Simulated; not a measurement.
## Geometry relaxation of W (part 2 of 2)

W (I4/mmm, 2 atoms in the cell); DFT PBEsol, scalar-relativistic, plane waves, PAW, no spin polarisation; cutoff 420 eV, 16×16×16 k-mesh, Gaussian smearing of 0.1 eV. The structure derives from a Materials Project entry. It belongs to a series of runs on one base structure; here: biaxial strain in the a-b plane, c and atoms relaxed: -3.0 %.

Geometry of the input (Å; fractional positions):
```
3.0597  0.0000  0.0000
0.0000  3.0597  0.0000
0.0000  0.0000  3.2111
W  0.0000  0.0000  0.0000
W  0.5000  0.5000  0.5000
```

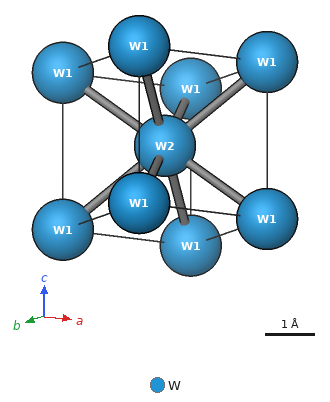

Figure 1. The geometry at step 2 of the log (ball-and-stick view of the cell of the calculation, seen at an oblique angle; atoms are numbered from 1 in the order of the input).

**The program's output, continued**
```
SCF iter   1: F=—  HF=-20513.024880 eV  |F-HF|=—  |Δ(HF+E_count)|=         —  Δρ=7.36e-5  dr2=5.67e-7  ethr=3.04e-9  ⟨swp⟩=3.3  Hψ=43339  notcnv=0
preconditioner: auto → none  [metal: Δε(μ)=0.007 eV  Ē_g=5.892 eV  σ=0.100 eV  W_gap=0.04  n_scr=6 (ndim 8)  ℏωp=23.4 eV  f_vac=0.000  D(μ)=1.01/eV (n_scr^D=6)]
iter 2 did not close the SCF: its close was put off for the readings that it lacked (scf_convergence_deferred on its scf_iter line)
SCF iter   2: F=-20513.024879 eV  HF=-20513.024879 eV  |F-HF|=2.62e-9  |Δ(HF+E_count)|=   1.06e-6  Δρ=3.49e-5  dr2=1.18e-7  ethr=2.02e-9  ⟨swp⟩=1.0  Hψ=7291  notcnv=0
iter 3 did not close the SCF: its close was put off for the readings that it lacked (scf_convergence_deferred on its scf_iter line)
SCF iter   3: F=-20513.024879 eV  HF=-20513.024879 eV  |F-HF|=5.09e-11  |Δ(HF+E_count)|=   4.83e-9  Δρ=2.30e-6  dr2=5.69e-10  ethr=4.22e-10  ⟨swp⟩=1.0  Hψ=7292  notcnv=0
iter 4 did not close the SCF: its close was put off for the readings that it lacked (scf_convergence_deferred on its scf_iter line)
SCF iter   4: F=-20513.024879 eV  HF=-20513.024879 eV  |F-HF|=3.64e-12  |Δ(HF+E_count)|=  1.09e-11  Δρ=2.92e-7  dr2=8.49e-12  ethr=2.03e-12  ⟨swp⟩=2.1  Hψ=12241  notcnv=0
iter 5 did not close the SCF: its close was put off for the readings that it lacked (scf_convergence_deferred on its scf_iter line)
SCF iter   5: F=-20513.024879 eV  HF=-20513.024879 eV  |F-HF|=1.46e-11  |Δ(HF+E_count)|=  1.46e-11  Δρ=8.57e-8  dr2=4.88e-13  ethr=1.00e-12  ⟨swp⟩=1.0  Hψ=7290  notcnv=0
SCF iter   6: F=-20513.024879 eV  HF=-20513.024879 eV  |F-HF|=3.64e-12  |Δ(HF+E_count)|=  3.64e-12  Δρ=7.81e-9  dr2=4.33e-15  ethr=1.00e-12  ⟨swp⟩=1.0  Hψ=16200  notcnv=0
SCF 4 converged in 6 iterations: F = -20513.024879 eV  dr2 = 4.33e-15
relax step   4: F+E_penalty+E_count = -20513.02487855 eV  Δ(F+E_penalty+E_count) = -3.340e-5 eV  max|allowed force component| = 7.297e-30 eV/Å  Δτ_max = 0.0000 Å  P = +12.642 GPa  Ω = 30.303 Å³  energy of the carried Pulay correction = -1.037e-4 eV  fix = [a, b, gamma]  reactions: a +18.969, b +18.969 GPa  (6 SCF iters, dr2 threshold 2.00e-7 eV, accepted)
Initial wavefunctions: pseudopotential atomic-orbital guess (no wavefunctions were taken with the density)
iter 1 solved again at ethr=2.33e-8 eV; its pass at ethr=3.10e-3 eV (dr2=6.52e-6 eV) is discarded
SCF iter   1: F=—  HF=-20513.024984 eV  |F-HF|=—  |Δ(HF+E_count)|=         —  Δρ=6.56e-5  dr2=5.03e-8  ethr=2.33e-8  ⟨swp⟩=3.6  Hψ=53664  notcnv=0
SCF iter   2: F=—  HF=-20513.024983 eV  |F-HF|=—  |Δ(HF+E_count)|=   1.18e-6  Δρ=3.27e-5  dr2=1.18e-8  ethr=1.80e-10  ⟨swp⟩=1.9  Hψ=9526  notcnv=0
SCF iter   3: F=—  HF=-20513.024983 eV  |F-HF|=—  |Δ(HF+E_count)|=   2.05e-8  Δρ=1.24e-6  dr2=1.33e-10  ethr=4.20e-11  ⟨swp⟩=1.5  Hψ=9077  notcnv=0
SCF iter   4: F=—  HF=-20513.024983 eV  |F-HF|=—  |Δ(HF+E_count)|=  7.28e-12  Δρ=3.17e-7  dr2=5.80e-12  ethr=1.00e-12  ⟨swp⟩=2.7  Hψ=11590  notcnv=0
iter 5 did not close the SCF: its close was put off for the readings that it lacked (scf_convergence_deferred on its scf_iter line)
SCF iter   5: F=-20513.024983 eV  HF=-20513.024983 eV  |F-HF|=1.46e-11  |Δ(HF+E_count)|=  3.64e-12  Δρ=2.53e-8  dr2=6.84e-14  ethr=1.00e-12  ⟨swp⟩=1.0  Hψ=7290  notcnv=0
iter 6 did not close the SCF: its close was put off for the readings that it lacked (scf_convergence_deferred on its scf_iter line)
SCF iter   6: F=-20513.024983 eV  HF=-20513.024983 eV  |F-HF|=3.64e-12  |Δ(HF+E_count)|=    0.00e0  Δρ=4.21e-9  dr2=2.33e-15  ethr=1.00e-12  ⟨swp⟩=1.0  Hψ=7290  notcnv=0
iter 7 did not close the SCF: its close was put off for the readings that it lacked (scf_convergence_deferred on its scf_iter line)
SCF iter   7: F=-20513.024983 eV  HF=-20513.024983 eV  |F-HF|=3.64e-12  |Δ(HF+E_count)|=  3.64e-12  Δρ=5.56e-10  dr2=5.37e-17  ethr=1.00e-12  ⟨swp⟩=1.0  Hψ=7290  notcnv=0
iter 8 did not close the SCF: its close was put off for the readings that it lacked (scf_convergence_deferred on its scf_iter line)
SCF iter   8: F=-20513.024983 eV  HF=-20513.024983 eV  |F-HF|=7.28e-12  |Δ(HF+E_count)|=    0.00e0  Δρ=1.21e-10  dr2=1.52e-18  ethr=1.00e-12  ⟨swp⟩=1.0  Hψ=7290  notcnv=0
SCF iter   9: F=-20513.024983 eV  HF=-20513.024983 eV  |F-HF|=7.28e-12  |Δ(HF+E_count)|=  3.64e-12  Δρ=2.00e-11  dr2=1.15e-19  ethr=1.00e-12  ⟨swp⟩=1.6  Hψ=16754  notcnv=0
SCF 5 converged in 9 iterations: F = -20513.024983 eV  dr2 = 1.15e-19
relax step   5: F+E_penalty+E_count = -20513.02498290 eV  Δ(F+E_penalty+E_count) = -1.044e-4 eV  max|allowed force component| = 1.381e-30 eV/Å  Δτ_max = 0.0000 Å  P = +12.641 GPa  Ω = 30.303 Å³  fix = [a, b, gamma]  reactions: a +18.968, b +18.968 GPa  stress off target by 1.26e-2 GPa on what of the cell is left free  SCF on the basis re-selected at this cell (its energy is not comparable with the rows above)  (9 SCF iters)
basis re-selected at this cell: Δ(F+E_penalty+E_count) = -1.044e-4 eV, ΔP = -0.001 GPa vs the last step (what re-selecting the basis moved, of the pressure what is left beyond the Pulay correction that the steps carried, after the strain that the cell walked since its last selection, with what the two solves' SCF thresholds leave and, on support functions, any second-order correction that the steps lacked; it is no measure of the basis error at this ecutwfc). This SCF's stress stands 1.26e-2 GPa from its target on what of the cell is left free (relax.cell.stress_tol is 1.50e-2 GPa) and its largest allowed force component is 1.38e-30 eV/Å (relax.f_tol is 8.00e-3 eV/Å): within both
SCF converged after 9 iterations
Free energy (F): -20513.024983 eV
Harris-Foulkes:  -20513.024983 eV  (|F-HF|=7.28e-12)
Internal energy: -20513.019955 eV  (E = F + TS)
E sigma→0 (E₀):  -20513.022469 eV
Entropy (-TS):   -0.005028 eV (-2.514 meV/atom)
Fermi energy:    23.654752 eV
--- Per-component energies (eV) ---
  E_band       = -135.115814
  E_kinetic    = 905.328851
  E_local      = -1139.763774  (includes V_loc(G=0)·N_el)
  E_nonlocal   = 6.513166
  E_hartree    = 413.516052
  E_xc         = -532.190032
  E_vxc        = -479.537945  (∫ρ·V_xc dr)
  E_paw        = -16872.524415  (= ΣΔE_a)
  E_vpaw       = -254.688091  (= ΣTr[D̂ρ^β])
  E_aug_tail   = -0.000125  (compensation charges beyond the density's cutoff)
  E_ewald      = -3294.343262
  E_core_change = 0.443584  (= ΣΔE_core)
  E_smearing   = -0.005028  (= −TS)
  E_closure    = 0.000000  (closes the sum)
  Σ components = -20513.024983   (vs F -20513.024983, Δ=0.00e0)
--- Forces (eV/Å), atoms counted from 1 ---
  atom   1  W     -0.00000000     0.00000000     0.00000000
  atom   2  W     -0.00000000    -0.00000000    -0.00000000
  max |Σ_I F_I| component: 2.76e-30 eV/Å
--- Stress (GPa, compression-positive) ---
       18.967939       0.000000       0.000000
        0.000000      18.967939       0.000000
        0.000000       0.000000      -0.012589
  P = ⅓ Tr σ = 12.6411 GPa (126.411 kbar)
--- Band table (eV; the first three rows and the last of 405) ---
  k-point 0: bands = ["-50.4004", "-50.1155", "-15.0761", "-14.8954", "-14.8954", "-13.9259", "-13.9124", "-13.9124", "13.7359", "17.3100", "17.4886", "22.0843", "22.0843", "22.8401", "25.3980", "26.4310", "28.9623", "29.2256"]
  k-point 1: bands = ["-50.3975", "-50.1180", "-15.0726", "-14.8860", "-14.8860", "-13.9455", "-13.9219", "-13.9219", "13.8296", "17.3820", "17.5364", "22.0910", "22.0910", "22.8821", "25.2476", "26.4594", "28.8051", "28.8051"]
  k-point 2: bands = ["-50.3888", "-50.1255", "-15.0616", "-14.8582", "-14.8582", "-14.0025", "-13.9499", "-13.9499", "14.1062", "17.5884", "17.6795", "22.1149", "22.1149", "23.0076", "24.8278", "26.5381", "27.9317", "27.9317"]
  k-point 404: bands = ["-50.2224", "-50.2224", "-14.7023", "-14.7023", "-14.7023", "-14.7023", "-14.6466", "-14.6466", "20.3013", "20.3013", "20.6812", "20.6812", "20.6812", "20.6812", "26.7075", "26.7075", "27.4291", "27.4291"]
--- Relaxed structure (4 steps of the walk, 3 accepted, 1 SCFs on fresh bases) ---
  F+E_penalty+E_count = -20513.02498290 eV   max|allowed force component| = 1.381e-30 eV/Å   (the final SCF, on the basis selected at the relaxed cell)
  cell:  # Å, volume = 30.3035 Å³
    - [3.059698136, 1.1224139688918444e-129, 0.0]
    - [1.1224139688918444e-129, 3.059698136, 0.0]
    - [0.0, 0.0, 3.2369440730045844]
  atoms:
    - { symbol: W, position: [0.0, 0.0, 0.0] }
    - { symbol: W, position: [0.5, 0.5, 0.49999999999999994] }
```

**Trajectory as extended XYZ (Å, eV, eV/Å), 5 frames, from step=1 to step=5**
```
2
Lattice="3.0597 0.0000 0.0000 0.0000 3.0597 0.0000 0.0000 0.0000 3.2111" Properties=species:S:1:pos:R:3:forces:R:3 step=1 energy=-20513.02169 pressure_GPa=15.54
W     0.0000    0.0000    0.0000    0.0000   0.0000   0.0000
W     1.5298    1.5298    1.6056    0.0000   0.0000   0.0000
2
Lattice="3.0597 0.0000 0.0000 0.0000 3.0597 0.0000 0.0000 0.0000 3.2973" Properties=species:S:1:pos:R:3:forces:R:3 step=2 energy=-20513.00794 pressure_GPa=6.37 accepted=F
W     0.0000    0.0000    0.0000    0.0000   0.0000   0.0000
W     1.5298    1.5298    1.6487    0.0000   0.0000   0.0000
2
Lattice="3.0597 0.0000 0.0000 0.0000 3.0597 0.0000 0.0000 0.0000 3.2391" Properties=species:S:1:pos:R:3:forces:R:3 step=3 energy=-20513.02484 pressure_GPa=12.40
W     0.0000    0.0000    0.0000    0.0000   0.0000   0.0000
W     1.5298    1.5298    1.6196    0.0000   0.0000   0.0000
2
Lattice="3.0597 0.0000 0.0000 0.0000 3.0597 0.0000 0.0000 0.0000 3.2369" Properties=species:S:1:pos:R:3:forces:R:3 step=4 energy=-20513.02488 pressure_GPa=12.64
W     0.0000    0.0000    0.0000    0.0000   0.0000   0.0000
W     1.5298    1.5298    1.6185    0.0000   0.0000   0.0000
2
Lattice="3.0597 0.0000 0.0000 0.0000 3.0597 0.0000 0.0000 0.0000 3.2369" Properties=species:S:1:pos:R:3:forces:R:3 step=5 energy=-20513.02498 pressure_GPa=12.64
W     0.0000    0.0000    0.0000    0.0000   0.0000   0.0000
W     1.5298    1.5298    1.6185    0.0000   0.0000   0.0000
```

**Summary**

```json
{"quantity": "outcome", "value": "converged"}
{"quantity": "space group (tolerance 0.01 Å)", "value": "I4/mmm (139)"}
{"quantity": "electrons treated", "value": "28"}
{"quantity": "free energy", "value": "−20513.0250 eV"}
{"quantity": "Fermi energy", "value": "23.655 eV"}
{"quantity": "gap on the k-point mesh", "value": "none (metallic)"}
{"quantity": "pressure", "value": "12.64 GPa"}
{"quantity": "final volume", "value": "30.30 Å³"}
{"quantity": "largest force (length of the vector) at the end", "value": "under 0.001 eV/Å"}
{"quantity": "final cell", "value": "a = 3.060 Å, b = 3.060 Å, c = 3.237 Å, α = 90.00°, β = 90.00°, γ = 90.00°"}
{"quantity": "hardware", "value": "1 thread of Arm Neoverse V2, 24 GiB of memory available, shared host"}
{"quantity": "wall time", "value": "53 s"}
{"quantity": "peak memory", "value": "0.47 GiB"}
```

Spin–orbit coupling is left out, which matters for W.
